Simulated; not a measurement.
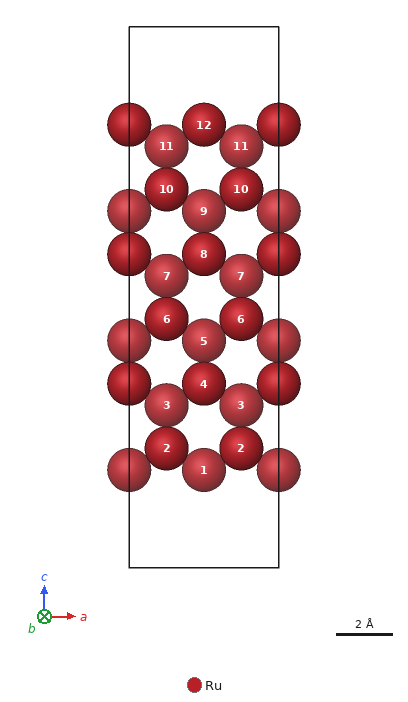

Fig. 1: The input geometry (spheres-only view of the 2 × 1 repeat of the cell, with the vacuum cut short, along the b axis; atoms are numbered from 1 in the order of the input).

## Run report: Ru, single-point calculation (part 1 of 2)

- system: Ru (slab, 12 atoms in the cell)
- method: DFT LDA, scalar-relativistic, plane waves, PAW, no spin polarisation

The structure derives from an entry of the Crystallography Open Database. Figures and captions count atoms from 1; the log counts them from 0 in places.

Log:
```
Engine: dft, x86_64-unknown-linux-gnu
Pseudopotentials: kind: paw
Pseudopotential: Ru, paw, valence charge 16, recommended cutoff 420 eV (normal), Ru.paw
Functional definition: SPW92
  exchange = slater_x
  correlation = pw_c
Crystal: 12 atoms, lattice volume = 309.083 Å³
Basis set: ecut = 420 eV, 6093 PW (Γ)
Bands: 116, of which v1, the nominal top of the filled ones, is band 96 counted from 1 (95 counted from 0)
Symmetry: 4 space group operations
k-points: 35 of 104
Non-local potential: Ru, projectors of the file, l = 0: 3, l = 1: 2, l = 2: 2, l = 3: 1
PAW form: soft (Blöchl's): semilocal exchange-correlation on the pseudo side does not see the compensation charge
PAW frozen core: Ru, regenerated for the run's functional, and the local potential with it (the file was generated under x = pbe(κ = 0.804, μ = 0.2195149727645171), c = pbe(β = 0.06672455060314922))
PAW one-centre angular grid: Ru, 590 points (default); XC on 64 Gauss nodes
Initial density: superposition of atomic densities (neutral atoms: chi_scale 0, normalization atom), corrected by the library's trained network
Initial wavefunctions: pseudopotential atomic-orbital guess
Functional: x = slater, c = lda
SCF iter   1: F=—  HF=-69094.497995 eV  |F-HF|=—  |Δ(HF+E_count)|=         —  Δρ=1.40e-2  dr2=5.55e0  ethr=1.77e-3  p=0.000 e·Å  D=1.88e-13 V/Å  ΔV_dip=-0.00 eV  dr2_dipole=1.23e-6  V_vac-E_F(+/−)=4.68/4.68 eV  ⟨swp⟩=7.1  Hψ=16675  notcnv=0
efield: sawtooth ramp at fractional position 0.9500 (placed from the atoms, in the widest stretch of the axis that holds none; the zero of the levels goes with the place), width 0.1000; the density the first Hamiltonian is built on has a dipole p = 0.000 e·Å; the dipole correction subtracts the counter field D = 1.88e-13 V/Å, which shifts the + side's vacuum level by -0.00 eV against the − side's; the planar-averaged density in the ramp window peaks in size at 1.0e-4 e/Å³
preconditioner: auto → LDOS  [metal: Δε(μ)=0.014 eV  Ē_g=4.911 eV  σ=0.100 eV  W_gap=0.08  n_scr=68 (ndim 8)  ℏωp=20.7 eV  f_vac=0.443  D(μ)=14.42/eV (n_scr^D=124)  β→1.0]
SCF iter   2: F=—  HF=-69094.431340 eV  |F-HF|=—  |Δ(HF+E_count)|=   6.67e-2  Δρ=7.34e-3  dr2=3.75e-1  ethr=1.77e-3  p=0.000 e·Å  D=2.41e-6 V/Å  ΔV_dip=-0.00 eV  dr2_dipole=5.42e-6  V_vac-E_F(+/−)=5.05/5.05 eV  ⟨swp⟩=2.0  Hψ=4962  notcnv=0  defer=353
SCF iter   3: F=—  HF=-69094.398408 eV  |F-HF|=—  |Δ(HF+E_count)|=   3.29e-2  Δρ=2.02e-3  dr2=2.58e-2  ethr=1.95e-4  p=0.000 e·Å  D=1.51e-6 V/Å  ΔV_dip=-0.00 eV  dr2_dipole=1.38e-7  V_vac-E_F(+/−)=5.07/5.07 eV  ⟨swp⟩=2.3  Hψ=6075  notcnv=0  defer=354
SCF iter   4: F=—  HF=-69094.395733 eV  |F-HF|=—  |Δ(HF+E_count)|=   2.68e-3  Δρ=3.97e-4  dr2=1.50e-3  ethr=1.34e-5  p=0.000 e·Å  D=1.44e-6 V/Å  ΔV_dip=-0.00 eV  dr2_dipole=3.03e-8  V_vac-E_F(+/−)=5.09/5.09 eV  ⟨swp⟩=2.8  Hψ=6226  notcnv=0  defer=354
SCF iter   5: F=—  HF=-69094.395576 eV  |F-HF|=—  |Δ(HF+E_count)|=   1.56e-4  Δρ=1.57e-4  dr2=1.78e-4  ethr=7.79e-7  p=0.000 e·Å  D=1.02e-6 V/Å  ΔV_dip=-0.00 eV  dr2_dipole=6.45e-9  V_vac-E_F(+/−)=5.11/5.11 eV  ⟨swp⟩=2.7  Hψ=6208  notcnv=0  defer=354
SCF iter   6: F=—  HF=-69094.395573 eV  |F-HF|=—  |Δ(HF+E_count)|=   3.08e-6  Δρ=7.40e-5  dr2=3.85e-5  ethr=9.29e-8  p=0.000 e·Å  D=4.82e-7 V/Å  ΔV_dip=-0.00 eV  dr2_dipole=1.53e-11  V_vac-E_F(+/−)=5.13/5.13 eV  ⟨swp⟩=2.7  Hψ=6238  notcnv=0  defer=354
SCF iter   7: F=—  HF=-69094.395911 eV  |F-HF|=—  |Δ(HF+E_count)|=   3.38e-4  Δρ=3.22e-5  dr2=6.72e-6  ethr=2.00e-8  p=0.000 e·Å  D=2.18e-7 V/Å  ΔV_dip=-0.00 eV  dr2_dipole=3.21e-10  V_vac-E_F(+/−)=5.14/5.14 eV  ⟨swp⟩=2.6  Hψ=6386  notcnv=0  defer=69
SCF iter   8: F=—  HF=-69094.395914 eV  |F-HF|=—  |Δ(HF+E_count)|=   2.90e-6  Δρ=1.25e-5  dr2=5.87e-7  ethr=3.50e-9  p=0.000 e·Å  D=7.37e-8 V/Å  ΔV_dip=-0.00 eV  dr2_dipole=1.12e-10  V_vac-E_F(+/−)=5.14/5.14 eV  ⟨swp⟩=2.8  Hψ=6392  notcnv=0  defer=66
SCF iter   9: F=—  HF=-69094.395916 eV  |F-HF|=—  |Δ(HF+E_count)|=   1.95e-6  Δρ=3.20e-6  dr2=1.27e-7  ethr=5.21e-11  p=0.000 e·Å  D=1.15e-8 V/Å  ΔV_dip=-0.00 eV  dr2_dipole=8.59e-12  V_vac-E_F(+/−)=5.14/5.14 eV  ⟨swp⟩=19.2  Hψ=36619  notcnv=0
SCF iter  10: F=-69094.395916 eV  HF=-69094.395916 eV  |F-HF|=5.53e-9  |Δ(HF+E_count)|=   1.34e-7  Δρ=1.08e-6  dr2=2.93e-9  ethr=5.21e-11  p=0.000 e·Å  D=2.14e-9 V/Å  ΔV_dip=-0.00 eV  dr2_dipole=1.25e-13  V_vac-E_F(+/−)=5.14/5.14 eV  ⟨swp⟩=10.5  Hψ=27982  notcnv=0
SCF 1 converged in 10 iterations: F = -69094.395916 eV  dr2 = 2.93e-9
  greatest PAW one-centre occupation: 1.000 electrons in one spin orbital (limit 2), on the Ru atom at site 11 (counted from 0), in its partial waves of l = 0
```

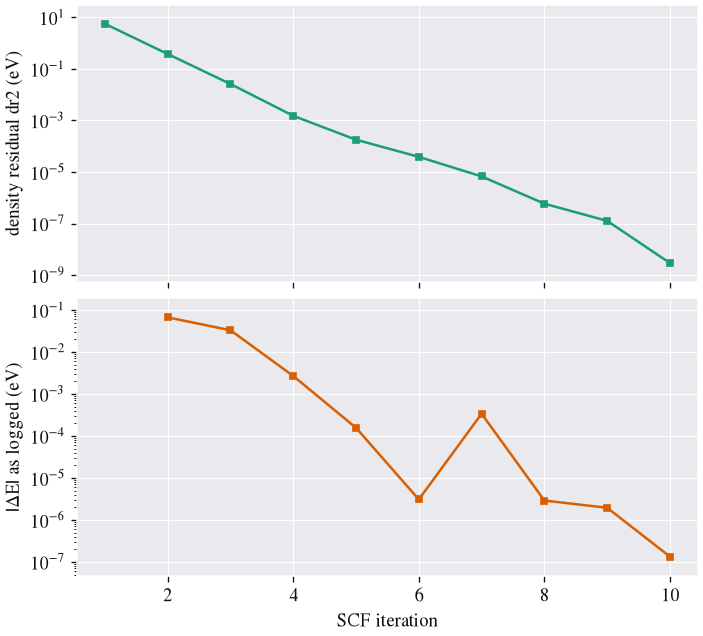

Fig. 2: Convergence of the self-consistent field: density residual dr2 and size of the energy change against the SCF iteration. The residual falls at every step.

```
WARN: The output density's exchange-correlation potential varies sharply where the density is thin. Do not read a vacuum level from v_tot or v_xc, or from such a field of the output density. On a cell that repeats whose density bears no net charge and no dipole along the vacuum's axis use v_es (v_loc + v_h of the components); under efield.dipole_correction with no amplitude use v_es + v_field, which holds any external_charges[].barrier, or the levels of the report's work_function block, which leave it out; under a non-zero efield.amplitude the vacuum is tilted and has no level; on a cell that repeats and bears such a dipole with no correction it is tilted too, and efield.dipole_correction with no amplitude gives each side of its ramp a level where efield: is served; in a cell that repeats whose density bears a net charge (total_charge, or a fill off its count) it is curved and has none; of a slab under crystal.periodic whose density bears no net charge use v_es, which has a level on each side, short of where the two are joined; of another it falls or rises all the way out and has none; of a slab beside external_charges read slab_vacuum_level instead, which it has where they leave it neutral. The grid or the basis barely resolves most such structure, and the values can differ between equally converged runs; as a rule a tighter scf.convergence.dr2_threshold does not remove it. Where the density itself ripples (under the LDA too) a higher basis.ecutwfc lessens it. The files hold the spikes' plane waves up to the density's cutoff. Files: v_tot_of_output_density and the like, and their columns of v_z.tsv (output.write_potential); v_xc_of_output_density and the like, and their columns of v_comp_z.tsv (output.write_potential_components). Measured: with its Gaussian average of σ = 0.25 Å subtracted twice, the exchange-correlation potential is over 0.1 eV at 84 of the grid points where the equally averaged density (valence and model cores) is under 1e-3 e/Å³, and 0.197 eV at the most among them, at an averaged density of 1.9e-5 e/Å³. The input density's (outcome.potential() and, of a run that writes arrays, v_tot and v_xc) is over 0.1 eV, so measured, at 64 points of its own thin density, 0.196 eV at the most. See output.write_potential in the manual, Limitations
SCF converged after 10 iterations
Free energy (F): -69094.395916 eV
Harris-Foulkes:  -69094.395916 eV  (|F-HF|=5.53e-9)
Internal energy: -69094.326032 eV  (E = F + TS)
E sigma→0 (E₀):  -69094.360974 eV
Entropy (-TS):   -0.069885 eV (-5.824 meV/atom)
Fermi energy:    9.890770 eV
Dipole field:    D = -0.000000 V/Å  (p = -0.000001 e·Å, saw-weighted, corrected)
Work function:   Φ+ = 5.1431 eV   Φ− = 5.1431 eV
Levels:          The Fermi level and band energies are counted from a zero that moves with the ramp; work functions are not
--- Per-component energies (eV) ---
  E_band       = -3253.715804
  E_kinetic    = 6178.463619
  E_local      = -344075.520144  (includes V_loc(G=0)·N_el)
  E_nonlocal   = 4185.520807
  E_hartree    = 168011.074583
  E_xc         = -2272.802752
  E_vxc        = -2864.701236  (∫ρ·V_xc dr)
  E_paw        = -40097.709448  (= ΣΔE_a)
  E_vpaw       = -2699.646217  (= ΣTr[D̂ρ^β])
  E_aug_tail   = -0.002977  (compensation charges beyond the density's cutoff)
  E_efield     = 0.000000  (sawtooth field / dipole correction)
  E_vefield    = 0.000000  (∫n·V_field dr)
  E_ewald      = 138969.790061
  E_core_change = 6.860220  (= ΣΔE_core)
  E_smearing   = -0.069885  (= −TS)
  E_closure    = 0.000000  (closes the sum)
  Σ components = -69094.395916   (vs F -69094.395916, Δ=0.00e0)
--- Forces (eV/Å), atoms counted from 1 ---
  atom   1  Ru     0.00000000     0.00000000     0.96654148
  atom   2  Ru     0.00000000    -0.00000000    -0.18134489
  atom   3  Ru     0.00000000    -0.00000000    -0.50130956
  atom   4  Ru     0.00000000    -0.00000000    -0.29257306
  atom   5  Ru     0.00000000    -0.00000000    -0.01919762
  atom   6  Ru     0.00000000    -0.00000000    -0.10575892
  atom   7  Ru     0.00000000     0.00000000     0.10575904
  atom   8  Ru     0.00000000     0.00000000     0.01919756
  atom   9  Ru     0.00000000     0.00000000     0.29257299
  atom  10  Ru     0.00000000     0.00000000     0.50130960
  atom  11  Ru     0.00000000     0.00000000     0.18134497
  atom  12  Ru     0.00000000    -0.00000000    -0.96654152
  max |Σ_I F_I| component: 7.13e-8 eV/Å
--- Stress (GPa, compression-positive) ---
       -3.793666       0.000000      -0.000000
        0.000000      -4.555852      -0.000000
       -0.000000      -0.000000      -2.113328
  P = ⅓ Tr σ = -3.4876 GPa (-34.876 kbar)
--- Band table (eV; the first three rows and the last of 35) ---
  k-point 0: bands = ["-63.2573", "-63.2426", "-63.1538", "-63.0799", "-63.0490", "-63.0408", "-62.9667", "-62.9537", "-62.9400", "-62.9381", "-62.6494", "-62.6494", "-33.8536", "-33.7925", "-33.6388", "-33.5994", "-33.4721", "-33.4643", "-33.3783", "-33.3233", "-33.3186", "-33.2810", "-33.1533", "-33.1068", "-33.0708", "-33.0453", "-32.9388", "-32.8981", "-32.8814", "-32.8553", "-32.8366", "-32.7811", "-32.7709", "-32.7662", "-32.7583", "-32.7031", "-32.7022", "-32.6880", "-32.6775", "-32.6736", "-32.6176", "-32.6135", "-32.5917", "-32.5830", "-32.4372", "-32.4371", "-32.3408", "-32.3408", "1.7917", "2.4244", "3.2956", "3.4208", "3.4633", "3.6941", "3.9205", "4.0738", "4.1727", "4.1984", "4.2181", "4.5016", "4.5758", "4.7365", "5.6333", "6.2342", "6.3218", "6.6885", "6.7490", "6.8247", "6.8724", "6.9107", "7.2522", "7.2588", "7.3060", "7.4286", "7.4581", "7.4999", "7.7108", "7.7159", "7.7372", "7.7417", "7.8003", "7.8335", "7.8471", "7.9393", "7.9840", "8.0814", "8.1531", "8.2454", "8.2476", "8.2548", "8.2843", "8.4228", "8.5697", "8.6116", "8.6645", "8.7616", "8.9596", "9.2085", "9.2262", "9.8121", "10.0626", "10.0781", "10.1859", "10.7644", "10.7830", "11.1707", "11.2350", "11.3661", "11.3664", "11.5440", "11.6146", "11.8135", "11.9090", "11.9188", "11.9460", "12.9007"]
```

Cost: the LDA single point behind this (12 atoms in its input) needed 50 s of wall time on 2 threads of Intel Xeon 6975P-C (Granite Rapids), with a peak memory of 1.2 GiB. The command was `dft run input.yaml --threads 2 --pin off --max-ram 5120MiB --backend cpu --events-out ev --progress --plain --runs-dir out`. The host was shared with other jobs. The program was a development build.
